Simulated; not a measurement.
## ZnS: single-point calculation

- system: ZnS (slab, 16 atoms in the cell)
- method: DFT PBE+D3(BJ), scalar-relativistic, plane waves, PAW, no spin polarisation

The structure derives from an entry of the Crystallography Open Database. It belongs to a series of runs on one base structure; here: the slab at its places in the relaxed adsorbed structure. Figures and captions count atoms from 1; the log counts them from 0 in places.

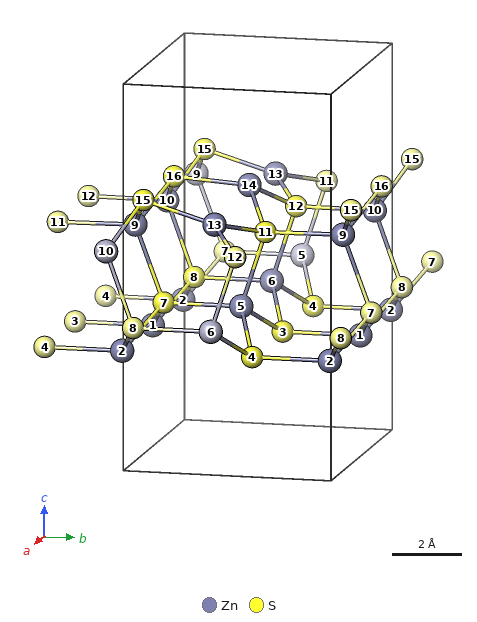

Fig. 1: The structure as given in the input (ball-and-stick view of the cell of the calculation, with the vacuum cut short, seen slightly off an axis; neighbours outside the cell are drawn fainter; atoms are numbered from 1 in the order of the input). An atom can appear more than once, as a periodic image. Near neighbours in the periodic cell (some may lie outside the picture): Zn has 3 S at 2.22 to 2.33 Å; S has 3 Zn at 2.22 to 2.33 Å; Zn has 4 S at 2.31 to 2.44 Å; S has 4 Zn at 2.26 to 2.44 Å.

**Input**
```yaml
crystal:
  lattice:
    - [7.5878855749, 0.0, 0.0]
    - [0.0, 6.2354893644, 0.0]
    - [0.0, 0.0, 22.3808677793]
  atoms:
    - { symbol: Zn, position: [0.5, 0.9943873706, 0.3574481597] }
    - { symbol: Zn, position: [0.0, 0.9943873706, 0.3574481597] }
    - { symbol: S, position: [0.5, 0.6206126294, 0.3574481597] }
    - { symbol: S, position: [0.0, 0.6206126294, 0.3574481597] }
    - { symbol: Zn, position: [0.75, 0.4943873706, 0.4063835698] }
    - { symbol: Zn, position: [0.25, 0.4943873706, 0.4063835698] }
    - { symbol: S, position: [0.75, 0.1206126294, 0.4063835698] }
    - { symbol: S, position: [0.25, 0.1206126294, 0.4063835698] }
    - { symbol: Zn, position: [0.7532697823, 0.9855985525, 0.5085711719] }
    - { symbol: Zn, position: [0.2467110488, 0.9894904192, 0.5065565459] }
    - { symbol: S, position: [0.7469711586, 0.6101667132, 0.5066996219] }
    - { symbol: S, position: [0.2510882468, 0.6121828913, 0.50746212] }
    - { symbol: Zn, position: [-0.001309458, 0.4387439926, 0.5313195366] }
    - { symbol: Zn, position: [0.4991637885, 0.4598697059, 0.5504032954] }
    - { symbol: S, position: [0.00114121, 0.0972027034, 0.5596373382] }
    - { symbol: S, position: [0.4990690025, 0.0967072108, 0.5571153862] }
basis:
  ecutwfc: 420
kpoints:
  mp_grid: { grid: [2, 3, 1] }
hamiltonian:
  xc: pbe
  dispersion: d3bj
scf:
  occupations: { method: gaussian, width: 0.05 }
output:
  forces: true
  eigenvalues: true
  write_density: true
  volumetric_format: npy
efield:
  axis: 3
  dipole_correction: true
  ramp_width: 0.04
```

Launch command:
```bash
dft run input.yaml --threads 4 --pin off --max-ram 10240MiB --backend cpu --events-out ev --progress --plain --runs-dir out
```

**Log**
```
Engine: dft, aarch64-unknown-linux-gnu
Pseudopotentials: kind: paw
Pseudopotential: Zn, paw, valence charge 12, recommended cutoff 420 eV (normal), Zn.paw
Pseudopotential: S, paw, valence charge 6, recommended cutoff 420 eV (normal), S.paw
Functional definition: PBE
  parameter kappa = 0.804
  parameter beta = 0.06672455060314922
  exchange = pbe_x(kappa = kappa, mu = beta*pi^2/3)
  correlation = pbe_c(beta = beta)
Crystal: 16 atoms, lattice volume = 1058.932 Å³
Basis set: ecut = 420 eV, 20791 PW (Γ), exchange–correlation on 108×90×300 points (8 copies of the dense FFT grid, shifted against one another)
Bands: 88, of which v1, the nominal top of the filled ones, is band 72 counted from 1 (71 counted from 0)
Symmetry: 1 space group operations
Space group: P1 (ITA 1), of the structure as read, at distance tolerance 1.0e-4 Å
k-points: 4 of 6 (time reversal used)
Non-local potential: Zn, projectors of the file, l = 0: 2, l = 1: 2, l = 2: 3, l = 3: 1
Non-local potential: S, projectors of the file, l = 0: 2, l = 1: 2, l = 2: 2
PAW form: soft (Blöchl's): semilocal exchange-correlation on the pseudo side does not see the compensation charge
PAW one-centre angular grid: Zn, 590 points (default); XC on 64 Gauss nodes
PAW one-centre angular grid: S, 110 points (default); XC on 64 Gauss nodes
Initial density: superposition of atomic densities (neutral atoms: chi_scale 0, normalization atom), corrected by the library's trained network
Initial wavefunctions: pseudopotential atomic-orbital guess
Functional: x = pbe(κ = 0.804, μ = 0.2195149727645171), c = pbe(β = 0.06672455060314922)
SCF iter   1: F=—  HF=-33781.772212 eV  |F-HF|=—  |Δ(HF+E_count)|=         —  Δρ=6.93e-4  dr2=8.53e-3  ethr=1.77e-3  p=-0.070 e·Å  D=-1.20e-2 V/Å  ΔV_dip=0.27 eV  dr2_dipole=7.43e-4  V_vac-E_F(+/−)=4.68/4.41 eV  ⟨swp⟩=9.8  Hψ=1784  notcnv=0  defer=13
efield: sawtooth ramp at fractional position 0.9385 (placed from the atoms, in the widest stretch of the axis that holds none; the zero of the levels goes with the place), width 0.0400; the density the first Hamiltonian is built on has a dipole p = -0.070 e·Å; the dipole correction subtracts the counter field D = -1.20e-2 V/Å, which shifts the + side's vacuum level by +0.27 eV against the − side's; the planar-averaged density in the ramp window peaks in size at 1.8e-6 e/Å³
preconditioner: auto → Resta (q_TF=auto, 1.956 Å⁻¹)  ε∞=2.9  [insulator: Δε(μ)=1.561 eV  Ē_g=10.012 eV  σ=0.050 eV  W_gap=1.00  n_scr=122 (ndim 8)  ℏωp=13.7 eV  f_vac=0.659  D(μ)=0.00/eV (n_scr^D=0)  ε∞_Penn≈2.9  vacuum switching on, ρ_ref=7.3e-3 e/Å³]
SCF iter   2: F=—  HF=-33781.776318 eV  |F-HF|=—  |Δ(HF+E_count)|=   4.11e-3  Δρ=3.63e-4  dr2=1.80e-3  ethr=5.92e-6  p=-0.087 e·Å  D=-1.49e-2 V/Å  ΔV_dip=0.33 eV  dr2_dipole=1.10e-6  V_vac-E_F(+/−)=4.73/4.39 eV  ⟨swp⟩=2.8  Hψ=734  notcnv=0  defer=35
SCF iter   3: F=—  HF=-33781.776498 eV  |F-HF|=—  |Δ(HF+E_count)|=   1.79e-4  Δρ=1.88e-4  dr2=3.96e-4  ethr=1.25e-6  p=-0.088 e·Å  D=-1.51e-2 V/Å  ΔV_dip=0.34 eV  dr2_dipole=1.58e-5  V_vac-E_F(+/−)=4.72/4.39 eV  ⟨swp⟩=2.0  Hψ=582  notcnv=0  defer=35
SCF iter   4: F=—  HF=-33781.776686 eV  |F-HF|=—  |Δ(HF+E_count)|=   1.88e-4  Δρ=7.83e-5  dr2=6.39e-5  ethr=2.75e-7  p=-0.092 e·Å  D=-1.56e-2 V/Å  ΔV_dip=0.35 eV  dr2_dipole=1.90e-6  V_vac-E_F(+/−)=4.73/4.38 eV  ⟨swp⟩=2.0  Hψ=600  notcnv=0  defer=35
SCF iter   5: F=—  HF=-33781.776677 eV  |F-HF|=—  |Δ(HF+E_count)|=   8.65e-6  Δρ=3.04e-5  dr2=1.04e-5  ethr=4.44e-8  p=-0.093 e·Å  D=-1.59e-2 V/Å  ΔV_dip=0.35 eV  dr2_dipole=1.61e-7  V_vac-E_F(+/−)=4.73/4.38 eV  ⟨swp⟩=2.0  Hψ=582  notcnv=0  defer=35
SCF iter   6: F=—  HF=-33781.776682 eV  |F-HF|=—  |Δ(HF+E_count)|=   5.29e-6  Δρ=1.09e-5  dr2=1.74e-6  ethr=7.23e-9  p=-0.093 e·Å  D=-1.58e-2 V/Å  ΔV_dip=0.35 eV  dr2_dipole=7.53e-8  V_vac-E_F(+/−)=4.73/4.38 eV  ⟨swp⟩=2.0  Hψ=570  notcnv=0  defer=35
SCF iter   7: F=—  HF=-33781.776683 eV  |F-HF|=—  |Δ(HF+E_count)|=   1.25e-6  Δρ=5.52e-6  dr2=2.66e-7  ethr=1.20e-9  p=-0.093 e·Å  D=-1.59e-2 V/Å  ΔV_dip=0.36 eV  dr2_dipole=1.37e-10  V_vac-E_F(+/−)=4.73/4.38 eV  ⟨swp⟩=2.0  Hψ=601  notcnv=0  defer=35
SCF iter   8: F=-33781.776684 eV  HF=-33781.776684 eV  |F-HF|=4.93e-9  |Δ(HF+E_count)|=   1.51e-7  Δρ=2.39e-6  dr2=5.88e-8  ethr=6.94e-11  p=-0.093 e·Å  D=-1.59e-2 V/Å  ΔV_dip=0.36 eV  dr2_dipole=2.25e-9  V_vac-E_F(+/−)=4.73/4.38 eV  ⟨swp⟩=19.0  Hψ=1884  notcnv=0
SCF 1 converged in 8 iterations: F = -33781.776684 eV  dr2 = 5.88e-8
  greatest PAW one-centre occupation: 0.985 electrons in one spin orbital (limit 2), on the Zn atom at site 0 (counted from 0), in its partial waves of l = 2
```

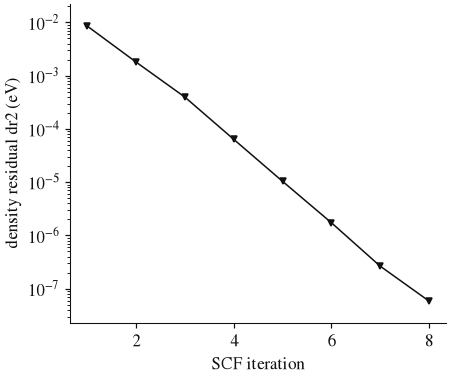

Fig. 2: Convergence of the self-consistent field: density residual dr2 against the SCF iteration. The residual falls at every step.

```
SCF converged after 8 iterations
Free energy (F): -33781.776684 eV
Harris-Foulkes:  -33781.776684 eV  (|F-HF|=4.93e-9)
Internal energy: -33781.776684 eV  (E = F + TS)
E sigma→0 (E₀):  -33781.776684 eV
Fermi energy:    -1.192730 eV
Dipole field:    D = -0.015871 V/Å  (p = -0.092875 e·Å, saw-weighted, corrected)
Work function:   Φ+ = 4.7311 eV   Φ− = 4.3759 eV
Levels:          The Fermi level and band energies are counted from a zero that moves with the ramp; work functions are not
--- Per-component energies (eV) ---
  E_band       = -1091.373740
  E_kinetic    = 1899.056026
  E_local      = -94895.300760  (includes V_loc(G=0)·N_el)
  E_nonlocal   = 5142.478856
  E_hartree    = 45545.363569
  E_xc         = -1870.113668
  E_vxc        = -1109.074650  (∫ρ·V_xc dr)
  E_paw        = -19428.151734  (= ΣΔE_a)
  E_vpaw       = -3219.027629  (= ΣTr[D̂ρ^β])
  E_aug_tail   = -0.002909  (compensation charges beyond the density's cutoff)
  E_efield     = 0.000737  (sawtooth field / dipole correction)
  E_vefield    = -0.206147  (∫n·V_field dr)
  E_ewald      = 29828.351587
  E_disp       = -3.458387  (pairwise vdW)
  E_smearing   = -0.000000  (= −TS)
  E_closure    = -0.000000  (closes the sum)
  Σ components = -33781.776684   (vs F -33781.776684, Δ=0.00e0)
--- Forces (eV/Å), atoms counted from 1 ---
  atom   1  Zn     0.02864454    -0.95825893     1.21705230
  atom   2  Zn    -0.02923217    -0.90340437     1.21834902
  atom   3  S     -0.01330134     0.27431606    -0.36589179
  atom   4  S      0.00646658     0.23512417    -0.26074443
  atom   5  Zn    -0.12044296     0.48428470    -0.40033728
  atom   6  Zn     0.11879334     0.53324802    -0.31343729
  atom   7  S      0.03809397     0.09306078    -0.57548714
  atom   8  S     -0.03518123     0.14582777    -0.68038451
  atom   9  Zn    -0.05928850     0.19894632     0.07774489
  atom  10  Zn     0.06660911     0.08509735     0.21845237
  atom  11  S     -0.18159140     0.14252234     0.34513951
  atom  12  S      0.17534482     0.09251256     0.24238954
  atom  13  Zn     0.04040722    -0.12637755     0.11731007
  atom  14  Zn    -0.01909736    -0.53766955    -0.90525168
  atom  15  S     -0.03316499     0.03645295    -0.10252174
  atom  16  S      0.01694118     0.20435558     0.16758840
  max |Σ_I F_I| component: 3.82e-5 eV/Å
--- Band table (eV) ---
  k-point 0: bands = ["-15.1233", "-14.6791", "-14.5803", "-14.2767", "-13.8604", "-13.6022", "-13.5224", "-13.3095", "-8.7173", "-8.7026", "-8.6719", "-8.6324", "-8.6080", "-8.5781", "-8.5349", "-8.5242", "-8.5012", "-8.4757", "-8.4494", "-8.4326", "-8.4144", "-8.4003", "-8.3940", "-8.3817", "-8.3710", "-8.3435", "-8.3381", "-8.3270", "-8.1393", "-8.0944", "-8.0830", "-8.0505", "-8.0335", "-8.0271", "-8.0019", "-7.9625", "-7.9228", "-7.9188", "-7.8810", "-7.8550", "-7.8410", "-7.8376", "-7.7534", "-7.7256", "-7.7051", "-7.6975", "-7.6820", "-7.6200", "-7.1486", "-6.5968", "-6.5741", "-6.4245", "-6.3796", "-5.7501", "-5.5163", "-5.4117", "-4.9735", "-4.8244", "-4.4498", "-4.2895", "-4.0682", "-3.8987", "-3.4263", "-3.3806", "-3.2545", "-3.1772", "-2.9657", "-2.7904", "-2.6783", "-2.4203", "-2.3532", "-1.9866", "-0.3988", "0.3595", "0.5031", "1.5727", "1.7896", "1.9685", "2.2489", "2.4220", "2.5784", "2.8235", "2.9130", "3.2420", "3.3009", "3.5901", "3.6808", "3.8771"]
  k-point 1: bands = ["-14.9682", "-14.7137", "-14.5042", "-14.3458", "-13.9407", "-13.6223", "-13.5816", "-13.2953", "-8.7206", "-8.7066", "-8.7005", "-8.6704", "-8.6313", "-8.5774", "-8.5738", "-8.5694", "-8.5363", "-8.5194", "-8.4771", "-8.4271", "-8.4070", "-8.3972", "-8.3813", "-8.3743", "-8.3662", "-8.3479", "-8.3401", "-8.3272", "-8.1642", "-8.1527", "-8.1347", "-8.0755", "-8.0537", "-8.0446", "-8.0339", "-8.0000", "-7.9876", "-7.9687", "-7.9507", "-7.8820", "-7.8608", "-7.8583", "-7.7742", "-7.7584", "-7.7461", "-7.7420", "-7.7022", "-7.6418", "-6.8204", "-6.7736", "-6.6286", "-6.3307", "-6.3156", "-6.0349", "-5.4931", "-4.5361", "-4.5136", "-4.3170", "-4.0348", "-3.9825", "-3.7891", "-3.7353", "-3.6725", "-3.4599", "-3.3130", "-3.2521", "-3.1365", "-2.8541", "-2.6694", "-2.6194", "-2.5048", "-2.2631", "0.1597", "0.2744", "0.6754", "1.5309", "1.7103", "1.8069", "1.9131", "2.4543", "2.4773", "2.6250", "2.8986", "3.2871", "3.4125", "3.5322", "3.5958", "3.7582"]
  k-point 2: bands = ["-14.8961", "-14.8714", "-14.4901", "-14.4721", "-13.7849", "-13.6504", "-13.4527", "-13.3903", "-8.7132", "-8.6864", "-8.6825", "-8.6767", "-8.5559", "-8.5407", "-8.5267", "-8.5110", "-8.5046", "-8.5008", "-8.4776", "-8.4406", "-8.4291", "-8.4279", "-8.3960", "-8.3802", "-8.3750", "-8.3686", "-8.3601", "-8.3521", "-8.1411", "-8.1246", "-8.0815", "-8.0638", "-8.0388", "-8.0144", "-7.9785", "-7.9729", "-7.9133", "-7.9052", "-7.9009", "-7.8873", "-7.8305", "-7.8246", "-7.8082", "-7.7978", "-7.6534", "-7.6506", "-7.6104", "-7.6064", "-6.8357", "-6.7797", "-6.4342", "-6.3349", "-5.5583", "-5.3959", "-5.3597", "-5.3281", "-5.0499", "-4.9033", "-4.8716", "-4.8480", "-4.0267", "-4.0192", "-3.5342", "-3.4915", "-3.4205", "-3.3620", "-3.0516", "-3.0037", "-2.9905", "-2.8636", "-2.4995", "-2.3877", "0.2189", "0.2464", "0.7301", "1.7644", "2.2027", "2.7184", "2.7688", "2.8134", "3.0278", "3.1338", "3.1960", "3.2444", "3.6975", "3.6996", "3.9659", "4.0110"]
  k-point 3: bands = ["-14.7677", "-14.7489", "-14.5406", "-14.5228", "-13.8383", "-13.6908", "-13.4955", "-13.4320", "-8.7104", "-8.6983", "-8.6812", "-8.6752", "-8.6133", "-8.5839", "-8.5651", "-8.5512", "-8.5261", "-8.5122", "-8.4855", "-8.4450", "-8.4432", "-8.4398", "-8.4195", "-8.4091", "-8.3804", "-8.3697", "-8.3503", "-8.3424", "-8.1702", "-8.1661", "-8.1230", "-8.1139", "-8.0773", "-8.0655", "-8.0048", "-7.9974", "-7.9653", "-7.9520", "-7.9137", "-7.9028", "-7.8730", "-7.8714", "-7.8051", "-7.7991", "-7.7825", "-7.7791", "-7.6932", "-7.6854", "-6.4207", "-6.3647", "-6.1474", "-6.1060", "-5.8170", "-5.7575", "-5.3701", "-5.2288", "-4.5399", "-4.5197", "-4.4370", "-4.4326", "-4.0405", "-4.0264", "-3.7365", "-3.7331", "-3.2640", "-3.2178", "-3.1214", "-3.1100", "-2.9990", "-2.8011", "-2.5896", "-2.4999", "0.3467", "0.3574", "0.8309", "1.9295", "2.0731", "2.3504", "2.5179", "2.6199", "3.0381", "3.2471", "3.4892", "3.5714", "3.6912", "3.7205", "3.9698", "4.0162"]
```

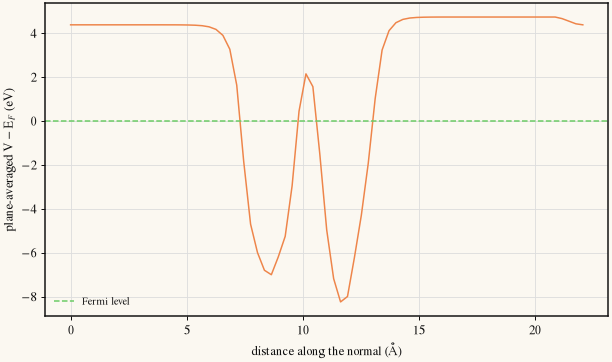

Fig. 3: Plane average of the electrostatic potential energy of an electron across the cell, from the Fermi level. The vacuum level lies 4.73 eV above the Fermi level on the upper side and 4.38 eV on the lower.

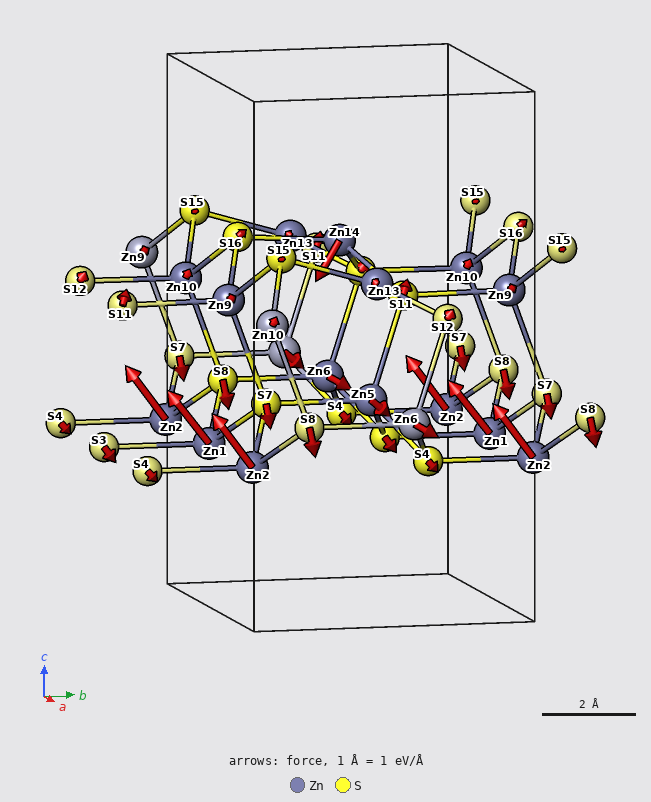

Fig. 4: Forces on the atoms as red arrows (ball-and-stick view of the cell of the calculation, with the vacuum cut short, seen slightly off an axis; neighbours outside the cell are drawn fainter; atoms are numbered from 1 in the order of the input). The largest act on Zn1 (1.55 eV/Å); Zn2 (1.52 eV/Å); Zn14 (1.05 eV/Å); S8 (0.70 eV/Å), among others. The geometry is not a stationary point of this energy.

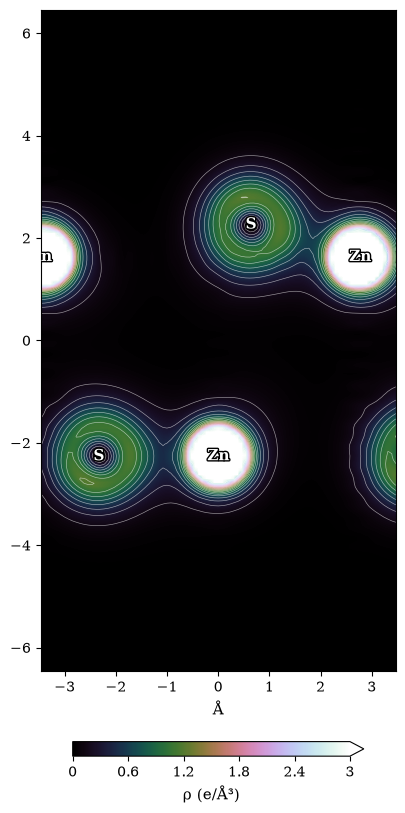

Fig. 5: Valence electron density on the (100) plane of the calculation cell, a cut from vacuum to vacuum. Zn–S (2.22 Å): ρ is about 0.64 e/Å³ halfway. Zn–S (2.33 Å): ρ at the midpoint is about 0.5 e/Å³. The density dies away to nearly zero in the vacuum. The fields are those of the smooth PAW valence density.

**Key numbers**

| quantity | value |
| --- | --- |
| outcome | converged |
| electrons treated | 144 |
| free energy | −33781.7767 eV |
| vacuum level above the Fermi level, top face | 4.73 eV |
| vacuum level above the Fermi level, bottom face | 4.38 eV |
| Fermi energy | −1.193 eV |
| gap on the k-point mesh | 1.59 eV |
| vacuum level above the Fermi level (upper face) | 4.73 eV |
| largest force (length of the vector) | 1.549 eV/Å |
| hardware | 4 threads of Arm Neoverse V1, 24 GiB of memory available, shared host |
| wall time | 17 s (CPU time 52 s) |
| peak memory | 1.7 GiB |
